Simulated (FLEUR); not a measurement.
## A series of single points on SnP

System: SnP (Fm-3m, 2 atoms in the cell).
Method: Kohn-Sham DFT of a periodic cell, PBE, all-electron, no spin polarisation (FLEUR MaX-R8.1 (later development tree)).

The 7 runs differ only in the geometry, by an even scaling of the cell at fixed fractional positions. The structure derives from a Materials Project entry.

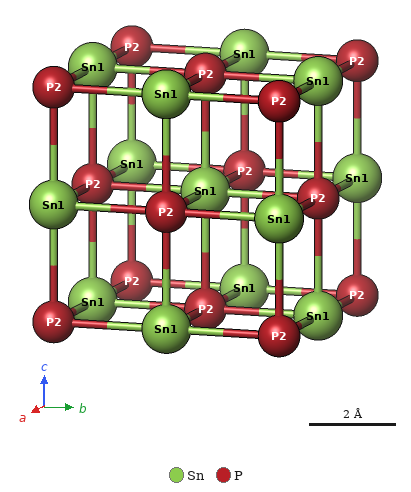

Figure 1. The structure of run 4 (ball-and-stick view of the cell 4 times as large as that of the calculation, set on its symmetry axes, seen slightly off an axis; atoms are numbered from 1 in the order of the input).

## Input of run 4
```
<?xml version="1.0" encoding="UTF-8" standalone="no"?>
<fleurInput fleurInputVersion="0.39">
   <comment>
      SnP                                                                                                 
   </comment>
   <calculationSetup>
      <cutoffs Kmax="3.88" Gmax="12.0" GmaxXC="12.0" numbands="0"/>
      <scfLoop itmax="60" minDistance="0.00001" maxIterBroyd="15" imix="Anderson" alpha="0.05" precondParam="0.0" spinf="2.0" sdNocoIR="T"/>
      <coreElectrons ctail="T" frcor="F" kcrel="0" coretail_lmax="0"/>
      <xcFunctional name="pbe" relativisticCorrections="F"/>
      <magnetism jspins="1"/>
      <soc l_soc="F" theta="0.0" phi="0.0" spav="F"/>
      <expertModes spex="0" secvar="F"/>
      <geometryOptimization l_f="T" forcealpha="1.0" forcemix="BFGS" epsdisp="0.0005" epsforce="0.0002"/>
      <ldaU l_linMix="F" mixParam="0.05" spinf="1.0"/>
   </calculationSetup>
   <cell>
      <bzIntegration valenceElectrons="33.0" mode="hist" fermiSmearingEnergy="0.00183747">
         <kPointListSelection listName="default-1"/>
         <!-- k-points included here -->
         <xi:include xmlns:xi="http://www.w3.org/2001/XInclude" href="kpts.xml"> </xi:include>
      </bzIntegration>
      <!-- symmetry operations included here -->
      <xi:include xmlns:xi="http://www.w3.org/2001/XInclude" href="sym.xml"> </xi:include>
      <bulkLattice scale="1.0">
         <bravaisMatrix>
            <row-1>    0.0000000000000000     5.2521845045431483     5.2521845045431483</row-1>
            <row-2>    5.2521845045431483     0.0000000000000000     5.2521845045431483</row-2>
            <row-3>    5.2521845045431483     5.2521845045431483     0.0000000000000000</row-3>
         </bravaisMatrix>
      </bulkLattice>
   </cell>
   <atomSpecies>
      <species name="Tin (Sn)" element="Sn" atomicNumber="50">
         <mtSphere radius="2.57" gridPoints="877" logIncrement="0.015"/>
         <atomicCutoffs lmax="11" lnonsphr="8"/>
         <electronConfig flipSpins="F">
            <coreConfig>(1s1/2) (2s1/2) (2p1/2) (2p3/2) (3s1/2) (3p1/2) (3p3/2) (3d3/2) (3d5/2)</coreConfig>
            <valenceConfig>(4s1/2) (4p1/2) (4p3/2) (5s1/2) (4d3/2) (4d5/2) (5p1/2) (5p3/2)</valenceConfig>
            <stateOccupation state="(5p1/2)" spinUp="0.333333" spinDown="0.333333"/>
            <stateOccupation state="(5p3/2)" spinUp="0.666667" spinDown="0.666667"/>
         </electronConfig>
         <energyParameters s="5" p="5" d="4" f="4"/>
         <lo type="SCLO" l="0" n="4" eDeriv="0"/>
         <lo type="SCLO" l="1" n="4" eDeriv="0"/>
         <lo type="SCLO" l="1" n="4" eDeriv="1"/>
         <lo type="SCLO" l="2" n="4" eDeriv="2"/>
         <lo type="SCLO" l="3" n="4" eDeriv="2"/>
      </species>
      <species name="Phosphorous (P)" element="P" atomicNumber="15">
         <mtSphere radius="2.14" gridPoints="731" logIncrement="0.016"/>
         <atomicCutoffs lmax="9" lnonsphr="7"/>
         <electronConfig flipSpins="F">
            <coreConfig>(1s1/2) (2s1/2)</coreConfig>
            <valenceConfig>(2p1/2) (2p3/2) (3s1/2) (3p1/2) (3p3/2)</valenceConfig>
            <stateOccupation state="(3p1/2)" spinUp="0.500000" spinDown="0.500000"/>
            <stateOccupation state="(3p3/2)" spinUp="1.000000" spinDown="1.000000"/>
         </electronConfig>
         <energyParameters s="3" p="3" d="3" f="4"/>
         <lo type="SCLO" l="1" n="2" eDeriv="0"/>
         <lo type="SCLO" l="0" n="3" eDeriv="2"/>
         <lo type="SCLO" l="2" n="3" eDeriv="2"/>
         <lo type="SCLO" l="3" n="4" eDeriv="2"/>
      </species>
   </atomSpecies>
   <atomGroups>
      <atomGroup species="Tin (Sn)">
         <relPos label="                   1">1.000/2.000 1.000/2.000 1.000/2.000</relPos>
         <force calculate="T" relaxXYZ="TTT"/>
      </atomGroup>
      <atomGroup species="Phosphorous (P)">
         <relPos label="                   2">.0000000000 .0000000000 .0000000000</relPos>
         <force calculate="T" relaxXYZ="TTT"/>
      </atomGroup>
   </atomGroups>
   <output dos="F" band="F" slice="F">
      <checks vchk="F" cdinf="F"/>
      <bandDOS minEnergy="-.5*Htr" maxEnergy="0.5*Htr" sigma="0.015" storeEVData="T"/>
      <vacuumDOS vacdos="F" integ="F" star="F" nstars="0" locx1="0.0" locy1="0.0" locx2="0.0" locy2="0.0" nstm="0" tworkf="0.0"/>
      <unfoldingBand unfoldBand="F" supercellX="1" supercellY="1" supercellZ="1"/>
      <plotting iplot="0" polar="F">
         <plot TwoD="T" vec1="  1.0  0.0  0.0" vec2="  0.0  1.0  0.0" vec3="  0.0  0.0  1.0" zero="  0.0  0.0  0.0" file="plot"/>
      </plotting>
      <chargeDensitySlicing numkpt="0" minEigenval="0.0" maxEigenval="0.0" nnne="0" pallst="F"/>
      <specialOutput eonly="F"/>
      <moessbauerParams electricFieldGradient="T" isomerShift="T" coreHyperfine="T" valenceHyperfine="T"/>
      <magneticCircularDichroism mcd="F" energyLo="-10.0" energyUp="0.0"/>
   </output>
  <!-- We include the file relax.xml here to enable relaxations (see documentation) -->
  <xi:include xmlns:xi="http://www.w3.org/2001/XInclude" href="relax.xml"> <xi:fallback/> </xi:include>
</fleurInput>
```

Command:
```bash
inpgen -f crystal.txt -profile fastHighL; fleur_MPI
```

Run 6 has the same physical settings and fractional positions; its lattice vectors (Å) are:
```
   0.000000    2.815911    2.815911
   2.815911    0.000000    2.815911
   2.815911    2.815911    0.000000
```

## Results, with one run withheld

| run | volume per atom (Å³) | free energy per atom, from the lowest run given (meV) |
| --- | --- | --- |
| 1 | 20.181 | 33.90 |
| 2 | 20.611 | 17.96 |
| 3 | 21.040 | 7.43 |
| 4 | 21.470 | 1.62 |
| 5 | 21.899 | 0.00 |
| 6 | 22.328 | ? |
| 7 | 22.758 | 7.16 |

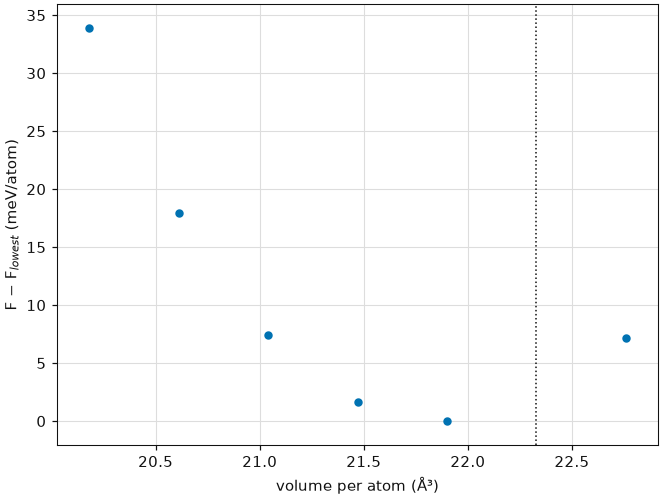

Figure 2. Free energy per atom of the runs given; the dotted line marks run 6.

Fit the runs given and predict run 6.

A cubic polynomial in V^(−2/3) (the Birch–Murnaghan form), fitted to the 6 runs given, misses them by at most 0.01 meV per atom. With x = V^(−2/3) − 0.13015 Å⁻², it reads F = 3.4243 + 3047.5 x + 6.8452e+05 x² + 4.4634e+06 x³ (meV per atom). At run 6 it gives 1.98 meV per atom, and the run itself gives 1.91. The fit has its minimum at 21.869 Å³ per atom, where V d²F/dV² gives 69.6 GPa: the bulk modulus at this level, since symmetry fixes the shape and the positions.

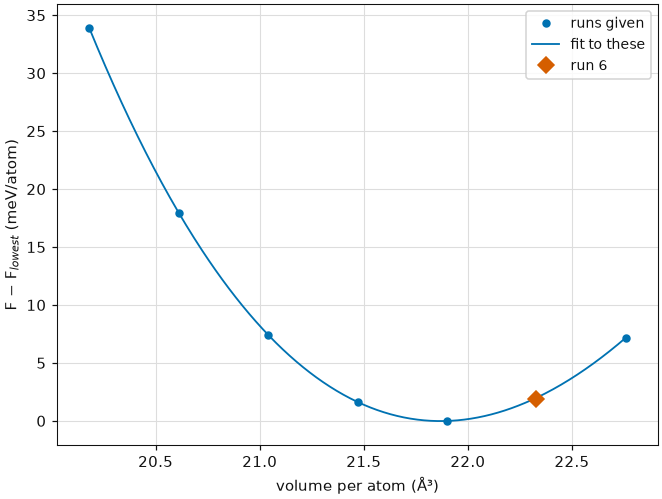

Figure 3. The fit and the withheld run.

## Output (run 6)
```
Welcome to FLEUR        (www.flapw.de)
      MaX-Release 8.1          (www.max-centre.eu)

 ========== k-point set info ==========
 Selected k-point list: default-1
 k-point list type: mesh
 8 x 8 x 8
 Number of k points: 29

 ------------Calculation Setup---------------------------
 Number of MPI-tasks      :            1
 Number of PE/node        :            1
 Number of OMP-threads    :            1
 Most efficient MPI parallelization for:
           1          29
 Additional eigenvalue parallelization possible
 Number of basis functions:          377
 Approximate size of matrices (H+S) per k-point:         0.002 GB
 --------------------------------------------------------

 Iteration:     1   Distance:       6.05278695 me/bohr^3

 Iteration:     2   Distance:       5.47486525 me/bohr^3

 Iteration:     3   Distance:       2.59570765 me/bohr^3

 Iteration:     4   Distance:       0.71109839 me/bohr^3

 Iteration:     5   Distance:       0.48389516 me/bohr^3

 Iteration:     6   Distance:       0.15001188 me/bohr^3

 Iteration:     7   Distance:       0.08311355 me/bohr^3

 Iteration:     8   Distance:       0.01862465 me/bohr^3

 Iteration:     9   Distance:       0.00260697 me/bohr^3

 Iteration:    10   Distance:       0.00182424 me/bohr^3

 Iteration:    11   Distance:       0.00018119 me/bohr^3

 Iteration:    12   Distance:       0.00021872 me/bohr^3

 Iteration:    13   Distance:       0.00002252 me/bohr^3

 Iteration:    14   Distance:       0.00000396 me/bohr^3

 ********************************************************************
 Run finished successfully
 Stop message:
   all done
 ********************************************************************
```

Wall-clock times with 2 atoms in the input: PBE equation of state (6 runs), 25 to 29 s each; PBE single point, 50 s. They ran on one thread of Arm Neoverse V1. The times give a sense of scale, and aren't a controlled comparison. The hosts were shared with other jobs, which can slow a run.
